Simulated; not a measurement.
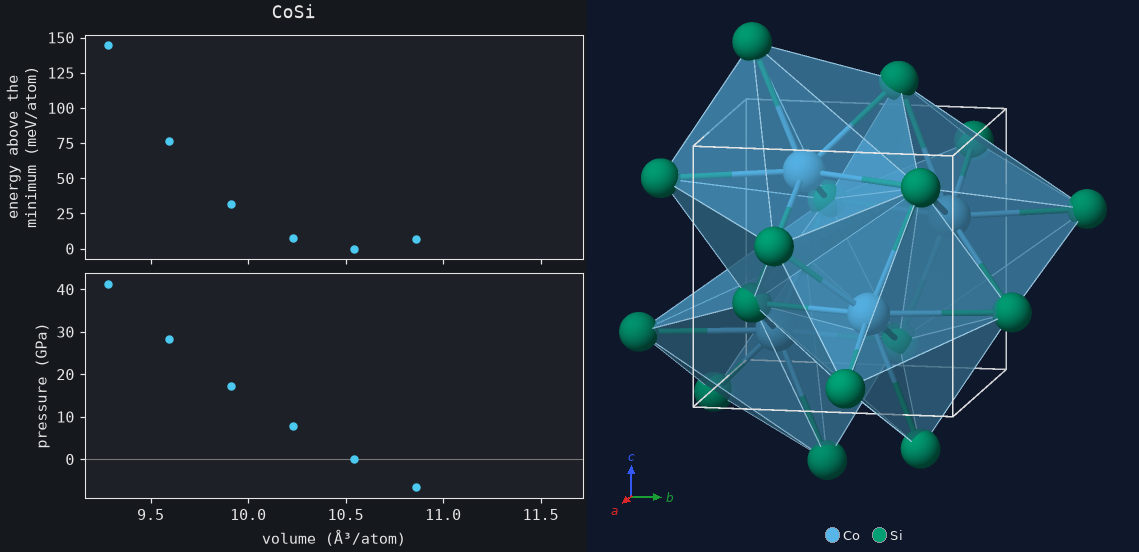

The picture above shows the energy above the minimum and pressure against volume for CoSi, space group P2_13 (No. 198). The conventional cell is drawn beside the plot.

Cell as given: a = 4.386 Å, b = 4.386 Å, c = 4.386 Å, α = 90.00°, β = 90.00°, γ = 90.00°; 8 atoms.

How it was computed, with an electronic-structure code: third-order Birch-Murnaghan fit to density functional energies at scaled volumes of the given relaxed cell, shape and atoms relaxed at each volume; energies count from the fitted minimum; plane waves with PAW datasets, Γ-centred k mesh. Level: PBEsol, no spin polarisation.

wave cutoff 420 eV; k mesh 8×8×8; occupations Gaussian; smearing width 0.1 eV.

The points at volume 11.178 Å³/atom and 11.600 Å³/atom are left out of the plot. What values does the calculation give there?

| volume (Å³/atom) | energy above the minimum (meV/atom) | pressure (GPa) |
| --- | --- | --- |
| 11.178 | 25.6 | −12.21 |
| 11.600 | 66.0 | −18.10 |

Keep in mind: no spin polarisation, a magnetic state may lie lower.

Wall time of the runs with 8 atoms in the input, where recorded: PBEsol relaxation (7 runs), 32 to 60 s each on 2 threads of Arm Neoverse V1; PBEsol cell relaxation, 43 s on 2 threads of Intel Xeon Platinum 8488C (Sapphire Rapids). Each time covers all that its run computed. The hosts were shared, so the times are rough. The program was a development build.
